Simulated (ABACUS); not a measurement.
## Electronic-structure run, with input and output: Cr

System: Cr (1 atom in the cell).
Method: Kohn-Sham DFT of a periodic cell, M06-L, SG15 ONCV 1.2 PBE, spin-polarised (ABACUS 3.10.1).

The structure derives from a Materials Project entry. It belongs to a series of runs on one base structure; here: bands on the converged density.

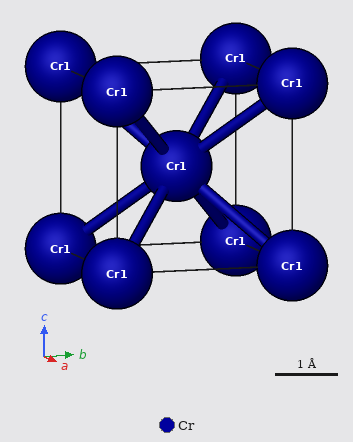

*The structure as given in the input (ball-and-stick view of the cell 2 times as large as that of the calculation, set on its symmetry axes, seen slightly off an axis; atoms are numbered from 1 in the order of the input).*

Summary

```csv
quantity,value
outcome,converged
space group (tolerance 0.01 Å),Im-3m (229)
electrons treated,14
Fermi energy of the self-consistent step,17.498 eV
net moment of the cell,0.00 μB
integrated absolute moment,0.00 μB
hardware,"4 threads of Intel Xeon (Sapphire Rapids), 16 GiB of memory available, shared host"
wall time,21 s (CPU time 83 s)
peak memory,0.36 GiB
```

Input file
```
INPUT_PARAMETERS
suffix              Cr
calculation         nscf
basis_type          pw
pseudo_dir          ./
symmetry            -1
dft_functional      MGGA_X_M06_L+MGGA_C_M06_L
ecutwfc             110.0
pseudo_rcut         10
nspin               2
nbands              19
ks_solver           dav
smearing_method     fd
smearing_sigma      0.00367493
scf_thr             1e-08
scf_nmax            100
mixing_type         broyden
mixing_beta         0.4
mixing_tau          1
init_chg            file
pw_diag_thr         1e-07
out_band            1
kpar                4
```

File STRU
```
ATOMIC_SPECIES
Cr 51.9961 Cr_ONCV_PBE-1.2.upf

LATTICE_CONSTANT
1.8897261246

LATTICE_VECTORS
-1.4844496776 1.4844496776 1.4844496776
1.4844496776 -1.4844496776 1.4844496776
1.4844496776 1.4844496776 -1.4844496776

ATOMIC_POSITIONS
Cartesian

Cr
0.0
1
0.0000000000 0.0000000000 0.0000000000 1 1 1 mag 3
```

File KPT
```
K_POINTS
8
Line
0.00000000 0.00000000 0.00000000 10 // G
0.50000000 -0.50000000 0.50000000 10 // H
0.00000000 0.00000000 0.50000000 10 // N
0.00000000 0.00000000 0.00000000 10 // G
0.25000000 0.25000000 0.25000000 10 // P
0.50000000 -0.50000000 0.50000000 1 // H
0.25000000 0.25000000 0.25000000 10 // P
0.00000000 0.00000000 0.50000000 1 // N
```

Run as:
```bash
OMP_NUM_THREADS=1 mpirun -np 4 abacus > log
```

Output
```
ABACUS v3.10.1

               Atomic-orbital Based Ab-initio Computation at UStc

 ------------------------------------------------------------------------------------

 READING GENERAL INFORMATION
                           global_out_dir = OUT.Cr/
                           global_in_card = INPUT
                               pseudo_dir = ./
                              orbital_dir =
                                    DSIZE = 4
                                    GSIZE = 1

 READING UNITCELL INFORMATION
                                    ntype = 1
                  lattice constant (Bohr) = 1.88973
              lattice constant (Angstrom) = 1

 READING ATOM TYPE 1
                               atom label = Cr
                      L=0, number of zeta = 1
                      L=1, number of zeta = 1
                      L=2, number of zeta = 1
             number of atom for this type = 1
               magnetization of element 1 = 3

                        TOTAL ATOM NUMBER = 1
CARTESIAN COORDINATES ( UNIT =       1.889726124600 Bohr ).
    atom                   x                   y                   z     mag                  vx                  vy                  vz
tauc_Cr1            0.0000000000        0.0000000000        0.0000000000  3.0000        0.0000000000        0.0000000000        0.0000000000

                          Volume (Bohr^3) = 88.2984
                             Volume (A^3) = 13.0845

 Lattice vectors: (Cartesian coordinate: in unit of a_0)
             -1.48445            +1.48445            +1.48445
             +1.48445            -1.48445            +1.48445
             +1.48445            +1.48445            -1.48445
 Reciprocal vectors: (Cartesian coordinate: in unit of 2 pi/a_0)
                   +0           +0.336825           +0.336825
            +0.336825                  +0           +0.336825
            +0.336825           +0.336825                  +0
 The esolver type has been set to : ksdft_pw

                PAO radial cut off (Bohr) = 10

 Read in pseudopotential file is Cr_ONCV_PBE-1.2.upf
                     pseudopotential type = NC
          exchange-correlation functional = PBE
                 nonlocal core correction = 0
                        valence electrons = 14
                                     lmax = 2
                           number of zeta = 0
                     number of projectors = 6
                           L of projector = 0
                           L of projector = 0
                           L of projector = 1
                           L of projector = 1
                           L of projector = 2
                           L of projector = 2
 XC functional updated to : MGGA_X_M06_L+MGGA_C_M06_L
          exchange-correlation functional = MGGA_X_M06_L+MGGA_C_M06_L
     initial pseudo atomic orbital number = 0
 The readin total magnetization is 3

 SETUP THE ELECTRONS NUMBER
            electron number of element Cr = 14
      total electron number of element Cr = 14
            AUTOSET number of electrons:  = 14
                           occupied bands = 7
                                   NBANDS = 19
                                   NLOCAL = 9

%%%%%%%%%%%%%%%%%%%%%%%%%%%%%%%%%%%%%%%%%%%%%%%%%%%%%%%%%%%%%%%%%%%%%%%%%%%%%%%%%%%%%%%%%%%%%%%%%%%%%%%%%%
 Warning: the number of valence electrons in pseudopotential > 6 for Cr: [Ar] 3d5 4s1
 Pseudopotentials with additional electrons can yield (more) accurate outcomes, but may be less efficient.
 If you're confident that your chosen pseudopotential is appropriate, you can safely ignore this warning.
%%%%%%%%%%%%%%%%%%%%%%%%%%%%%%%%%%%%%%%%%%%%%%%%%%%%%%%%%%%%%%%%%%%%%%%%%%%%%%%%%%%%%%%%%%%%%%%%%%%%%%%%%%

 SETUP THE PLANE WAVE BASIS
 energy cutoff for charge/potential (unit:Ry) = 440
            fft grid for charge/potential = [ 36, 36, 36 ]
                        fft grid division = [ 1, 1, 1 ]
        big fft grid for charge/potential = [ 36, 36, 36 ]
                                     nbxx = 46656
                                     nrxx = 46656

 SETUP PLANE WAVES FOR CHARGE/POTENTIAL
                    number of plane waves = 13811
                         number of sticks = 781

 PARALLEL PW FOR CHARGE/POTENTIAL
     PROC   COLUMNS(POT)             PW
        1            781          13811
 --------------- sum -------------------
        1            781          13811
                            number of |g| = 163
                                  max |g| = 39.7079
                                  min |g| = 0

----------- Double Check Mixing Parameters Begin ------------
mixing_type: broyden
mixing_beta: 0.4
mixing_gg0: 1
mixing_gg0_min: 0.1
mixing_beta_mag: 1.6
mixing_gg0_mag: 0
mixing_ndim: 8
----------- Double Check Mixing Parameters End ------------

 SETUP K-POINTS
                                    nspin = 2
                                   nkstot = 62
K-POINTS DIRECT COORDINATES
 KPOINTS    DIRECT_X    DIRECT_Y    DIRECT_Z  WEIGHT
       1  0.00000000  0.00000000  0.00000000  1.0000
       2  0.05000000 -0.05000000  0.05000000  1.0000
       3  0.10000000 -0.10000000  0.10000000  1.0000
       4  0.15000000 -0.15000000  0.15000000  1.0000
       5  0.20000000 -0.20000000  0.20000000  1.0000
       6  0.25000000 -0.25000000  0.25000000  1.0000
       7  0.30000000 -0.30000000  0.30000000  1.0000
       8  0.35000000 -0.35000000  0.35000000  1.0000
       9  0.40000000 -0.40000000  0.40000000  1.0000
      10  0.45000000 -0.45000000  0.45000000  1.0000
      11  0.50000000 -0.50000000  0.50000000  1.0000
      12  0.45000000 -0.45000000  0.50000000  1.0000
      13  0.40000000 -0.40000000  0.50000000  1.0000
      14  0.35000000 -0.35000000  0.50000000  1.0000
      15  0.30000000 -0.30000000  0.50000000  1.0000
      16  0.25000000 -0.25000000  0.50000000  1.0000
      17  0.20000000 -0.20000000  0.50000000  1.0000
      18  0.15000000 -0.15000000  0.50000000  1.0000
      19  0.10000000 -0.10000000  0.50000000  1.0000
      20  0.05000000 -0.05000000  0.50000000  1.0000
      21  0.00000000  0.00000000  0.50000000  1.0000
      22  0.00000000  0.00000000  0.45000000  1.0000
      23  0.00000000  0.00000000  0.40000000  1.0000
      24  0.00000000  0.00000000  0.35000000  1.0000
      25  0.00000000  0.00000000  0.30000000  1.0000
      26  0.00000000  0.00000000  0.25000000  1.0000
      27  0.00000000  0.00000000  0.20000000  1.0000
      28  0.00000000  0.00000000  0.15000000  1.0000
      29  0.00000000  0.00000000  0.10000000  1.0000
      30  0.00000000  0.00000000  0.05000000  1.0000
[... 32 further k points ...]

           k-point number in this process = 16
       minimum distributed K point number = 15
                             nks(nspin=2) = 32
                          nkstot(nspin=2) = 124

[... K-POINTS CARTESIAN COORDINATES: 32 rows ...]

[... K-POINTS DIRECT COORDINATES: 32 rows ...]

 SETUP PLANE WAVES FOR WAVE FUNCTIONS
     energy cutoff for wavefunc (unit:Ry) = 110
              fft grid for wave functions = [ 36, 36, 36 ]
                    number of plane waves = 2315
                         number of sticks = 233

 PARALLEL PW FOR WAVE FUNCTIONS
     PROC   COLUMNS(POT)             PW
        1            233           2315
 --------------- sum -------------------
        1            233           2315

 SETUP NONLOCAL PSEUDOPOTENTIALS IN PLANE WAVE BASIS
 Cr non-local projectors:
 projector 1 L=0
 projector 2 L=0
 projector 3 L=1
 projector 4 L=1
 projector 5 L=2
 projector 6 L=2
      TOTAL NUMBER OF NONLOCAL PROJECTORS = 18

 Init Non-Local PseudoPotential table :
 Init Non-Local-Pseudopotential done.

                                     npwx = 1745

 -------------------------------------------
 NONSELF-CONSISTENT
 -------------------------------------------
                                 init_chg = file
 try to read charge from file
 Read in the charge density: OUT.Cr//Cr-CHARGE-DENSITY.restart
 try to read kinetic energy density from file
 Read in the kinetic energy density: OUT.Cr//Cr-TAU-DENSITY.restart

 PW ALGORITHM --------------- ION=   1  ELEC=   1--------------------------------
 k(1/124) Iter steps (avg)=13 threshold=1e-07
 k(2/124) Iter steps (avg)=12 threshold=1e-07
 k(3/124) Iter steps (avg)=12 threshold=1e-07
 k(4/124) Iter steps (avg)=11 threshold=1e-07
 k(5/124) Iter steps (avg)=13 threshold=1e-07
 k(6/124) Iter steps (avg)=11 threshold=1e-07
 k(7/124) Iter steps (avg)=12 threshold=1e-07
 k(8/124) Iter steps (avg)=12 threshold=1e-07
 k(9/124) Iter steps (avg)=12 threshold=1e-07
 k(10/124) Iter steps (avg)=14 threshold=1e-07
 k(11/124) Iter steps (avg)=15 threshold=1e-07
 k(12/124) Iter steps (avg)=15 threshold=1e-07
 k(13/124) Iter steps (avg)=21 threshold=1e-07
 k(14/124) Iter steps (avg)=23 threshold=1e-07
 k(15/124) Iter steps (avg)=15 threshold=1e-07
 k(16/124) Iter steps (avg)=14 threshold=1e-07
 k(17/124) Iter steps (avg)=13 threshold=1e-07
 k(18/124) Iter steps (avg)=12 threshold=1e-07
 k(19/124) Iter steps (avg)=12 threshold=1e-07
 k(20/124) Iter steps (avg)=11 threshold=1e-07
 k(21/124) Iter steps (avg)=13 threshold=1e-07
 k(22/124) Iter steps (avg)=12 threshold=1e-07
 k(23/124) Iter steps (avg)=12 threshold=1e-07
 k(24/124) Iter steps (avg)=12 threshold=1e-07
 k(25/124) Iter steps (avg)=12 threshold=1e-07
 k(26/124) Iter steps (avg)=14 threshold=1e-07
 k(27/124) Iter steps (avg)=16 threshold=1e-07
 k(28/124) Iter steps (avg)=15 threshold=1e-07
 k(29/124) Iter steps (avg)=17 threshold=1e-07
 k(30/124) Iter steps (avg)=16 threshold=1e-07
 k(31/124) Iter steps (avg)=16 threshold=1e-07
 k(32/124) Iter steps (avg)=17 threshold=1e-07
[... levels at 32 k points of this process ...]

          total magnetism (Bohr mag/cell) = 0.000156251
       absolute magnetism (Bohr mag/cell) = 0.000465529
                        nelec for spin up = 7.00008
                      nelec for spin down = 6.99992

 Density error is 0.00000000000
                          Error Threshold = 1.00000000000e-07
----------------------------------------------------------
     Energy           Rydberg                 eV
----------------------------------------------------------
 E_KohnSham     -167.6872202293      -2281.5016768996
 E_KS(sigma->0) -167.6868987146      -2281.4973024670
 E_Harris       -167.6872202293      -2281.5016768996
 E_band         -13.7352529273       -186.8777032830
 E_one_elec     -55.1370693834       -750.1783146358
 E_Hartree      33.6478991306        457.8031539059
 E_xc           -19.0604991079       -259.3313945910
 E_Ewald        -127.1369078392      -1729.7863727134
 E_entropy(-TS) -0.0006430295        -0.0087488652
 E_descf        0.0000000000         0.0000000000
 E_exx          0.0000000000         0.0000000000
 E_Fermi        1.3093566245         17.8147108068
----------------------------------------------------------

 charge density convergence is achieved
 final etot is -2281.5016769 eV
 EFERMI = 17.814710807 eV

 STATE ENERGY(eV) AND OCCUPATIONS    NSPIN == 2
SPIN UP :
 1/16 kpoint (Cartesian) = 0.0000 0.0000 0.0000 (1721 pws)
       1       -57.3428      0.0161290
       2       -27.1090      0.0161290
       3       -27.1090      0.0161290
       4       -27.1090      0.0161290
       5        10.1377      0.0161290
       6        16.8674      0.0161290
       7        16.8674      0.0161290
       8        16.8674      0.0161290
       9        18.5613    5.28449e-09
      10        18.5613    5.28449e-09
      11        38.9846        0.00000
      12        38.9846        0.00000
      13        38.9846        0.00000
      14        44.8756        0.00000
      15        44.8756        0.00000
      16        48.7124        0.00000
      17        48.7124        0.00000
      18        48.7124        0.00000
      19        50.0748        0.00000

 2/16 kpoint (Cartesian) = 0.0000 0.033683 0.0000 (1725 pws)
       1       -57.3373      0.0161290
       2       -27.1285      0.0161290
       3       -27.1184      0.0161290
       4       -27.1184      0.0161290
       5        10.3339      0.0161290
       6        16.8584      0.0161290
       7        16.8584      0.0161290
       8        16.9319      0.0161290
       9        18.4347    6.64617e-08
      10        18.6091    2.03049e-09
      11        38.2123        0.00000
      12        39.0425        0.00000
      13        39.0425        0.00000
      14        43.7818        0.00000
      15        46.1347        0.00000
      16        47.1626        0.00000
      17        47.1626        0.00000
      18        48.7298        0.00000
      19        50.8082        0.00000

 3/16 kpoint (Cartesian) = 0.0000 0.067365 0.0000 (1717 pws)
       1       -57.3215      0.0161290
       2       -27.1821      0.0161290
       3       -27.1457      0.0161290
       4       -27.1457      0.0161290
       5        10.9025      0.0161290
       6        16.8494      0.0161290
       7        16.8494      0.0161290
       8        17.1209      0.0161290
       9        18.0695    9.80572e-05
      10        18.7419    1.42717e-10
      11        36.8401        0.00000
      12        38.9509        0.00000
      13        38.9509        0.00000
      14        41.6204        0.00000
      15        45.7803        0.00000
      16        45.7803        0.00000
      17        48.7895        0.00000
      18        48.9502        0.00000
      19        52.0310        0.00000

 4/16 kpoint (Cartesian) = 0.0000 0.10105 0.0000 (1733 pws)
       1       -57.2975      0.0161290
       2       -27.2574      0.0161290
       3       -27.1887      0.0161290
       4       -27.1887      0.0161290
       5        11.7783      0.0161290
       6        16.8841      0.0161290
       7        16.8841      0.0161290
       8        17.4195      0.0161231
       9        17.5089      0.0160935
      10        18.9390    2.76644e-12
      11        35.6119        0.00000
      12        38.1065        0.00000
      13        38.1065        0.00000
      14        39.4056        0.00000
      15        45.6658        0.00000
      16        45.6658        0.00000
      17        48.9127        0.00000
      18        52.5266        0.00000
      19        53.0555        0.00000

 5/16 kpoint (Cartesian) = 0.0000 0.13473 0.0000 (1725 pws)
       1       -57.2683      0.0161290
       2       -27.3382      0.0161290
       3       -27.2439      0.0161290
       4       -27.2439      0.0161290
       5        12.8279      0.0161290
       6        16.8201      0.0161290
       7        17.0150      0.0161290
       8        17.0150      0.0161290
       9        17.8039     0.00893280
      10        19.2124    1.16760e-14
      11        34.6759        0.00000
      12        36.4688        0.00000
      13        36.4688        0.00000
      14        37.5439        0.00000
      15        46.8294        0.00000
      16        46.8294        0.00000
      17        49.1311        0.00000
      18        53.5317        0.00000
      19        56.6350        0.00000

 6/16 kpoint (Cartesian) = 0.0000 0.16841 0.0000 (1725 pws)
       1       -57.2373      0.0161290
       2       -27.4099      0.0161290
       3       -27.3061      0.0161290
       4       -27.3061      0.0161290
       5        13.8040      0.0161290
       6        16.0824      0.0161290
       7        17.2844      0.0161286
       8        17.2844      0.0161286
       9        18.2408    3.21274e-06
      10        19.6960    7.36265e-19
      11        34.0183        0.00000
      12        34.4912        0.00000
      13        34.4912        0.00000
      14        36.2132        0.00000
      15        48.7618        0.00000
      16        48.7618        0.00000
      17        49.4810        0.00000
      18        51.6240        0.00000
      19        56.5333        0.00000

[... levels at 26 further k points ...]

 --------------------------------------------
 !FINAL_ETOT_IS -2281.501676899569 eV
 --------------------------------------------

 Output bands in file: OUT.Cr/BANDS_1.dat

 Output bands in file: OUT.Cr/BANDS_2.dat
```

Standard output
```
ABACUS v3.10.1

               Atomic-orbital Based Ab-initio Computation at UStc

 dft_functional readin is: MGGA_X_M06_L+MGGA_C_M06_L
 dft_functional in pseudopot file is: PBE
 Please make sure this is what you need

%%%%%%%%%%%%%%%%%%%%%%%%%%%%%%%%%%%%%%%%%%%%%%%%%%%%%%%%%%%%%%%%%%%%%%%%%%%%%%%%%%%%%%%%%%%%%%%%%%%%%%%%%
 Warning: the number of valence electrons in pseudopotential > 6 for Cr: [Ar] 3d5 4s1
 Pseudopotentials with additional electrons can yield (more) accurate outcomes, but may be less efficient.
 If you're confident that your chosen pseudopotential is appropriate, you can safely ignore this warning.
%%%%%%%%%%%%%%%%%%%%%%%%%%%%%%%%%%%%%%%%%%%%%%%%%%%%%%%%%%%%%%%%%%%%%%%%%%%%%%%%%%%%%%%%%%%%%%%%%%%%%%%%%

 UNIFORM GRID DIM        : 36 * 36 * 36
 UNIFORM GRID DIM(BIG)   : 36 * 36 * 36
func,idMGGA_X_M06_L 203
func,idMGGA_C_M06_L 233
 ---------------------------------------------------------
 ---------------------------------------------------------
 SPIN    KPOINTS         PROCESSORS  THREADS
 2       124             4           4
 ---------------------------------------------------------
 Use plane wave basis
 ---------------------------------------------------------
 ELEMENT NATOM       XC
 Cr      1
 ---------------------------------------------------------
 Initial plane wave basis and FFT box
 ---------------------------------------------------------
 -------------------------------------------
 NONSELF-CONSISTENT :
 -------------------------------------------
 START CHARGE      : file
 ITER      TMAG       AMAG        ETOT/eV          EDIFF/eV         DRHO         DKIN     TIME/s
 DA1      1.56e-04   4.66e-04  -2.28150168e+03   0.00000000e+00   0.0000e+00   0.0000e+00  20.30
```
